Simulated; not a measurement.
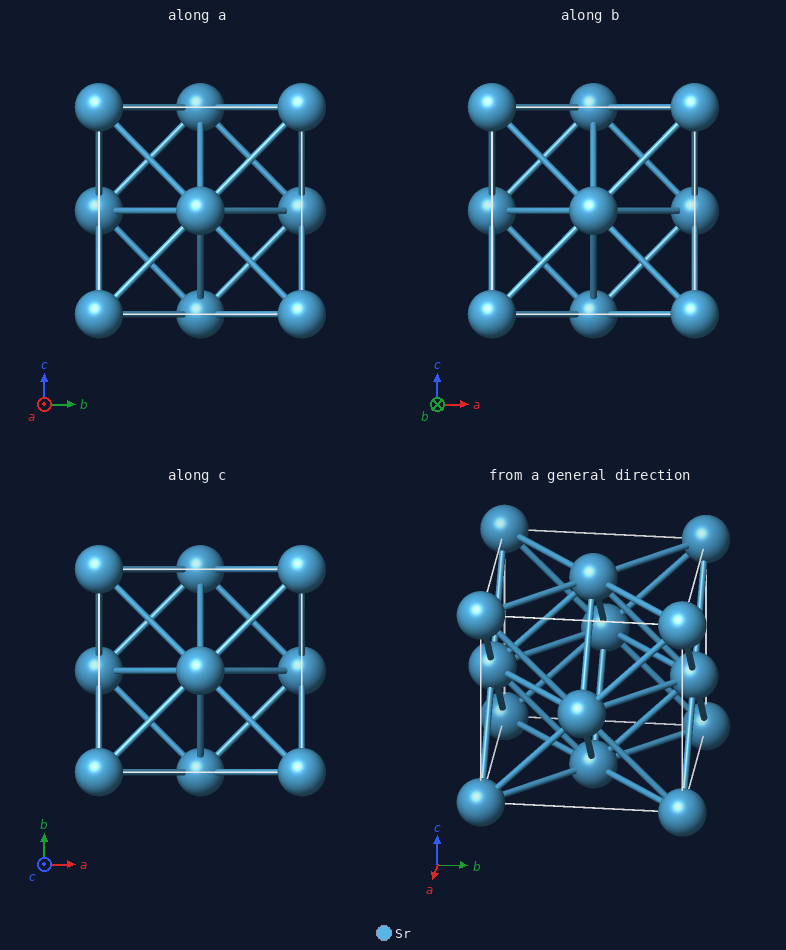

Drawn in the ball-and-stick manner and seen along the a axis, along the b axis, along the c axis and from a general direction. The drawn cell (a repeat of the simulation cell) is outlined; an atom on or near a face, edge or corner is repeated at each equivalent position.

Unit-cell dimensions: a = 6.085 Å, b = 6.085 Å, c = 6.206 Å, α = 90.00°, β = 90.00°, γ = 90.00°.

How many atoms count towards one cell?

4 (strontium), counting shared atoms by their share.

What extended units do the bonds make?

The bonds build a three-dimensional framework.

Which ideal structure underlies this cell?

Strictly the space group is I4/mmm (No. 139, within 0.01 Å). It is a distorted form of a face-centred cubic structure, space group Fm-3m (No. 225) within 0.25 Å: face-centred cubic (Cu type).

The initial geometry was a structure as deposited in the Crystallography Open Database. The cell was then strained or its atoms displaced on purpose. It was run through an electronic-structure code as a DFT input.

Cost: the run behind this took 5.6 s on one thread of Intel Xeon Platinum 8488C (Sapphire Rapids), with a peak memory of 0.28 GiB. Launch command: `dft run input.yaml --threads 1 --pin off --max-ram 3072MiB --backend cpu --events-out ev --progress --plain --runs-dir out`. The host was shared with other jobs. The program was a development build.
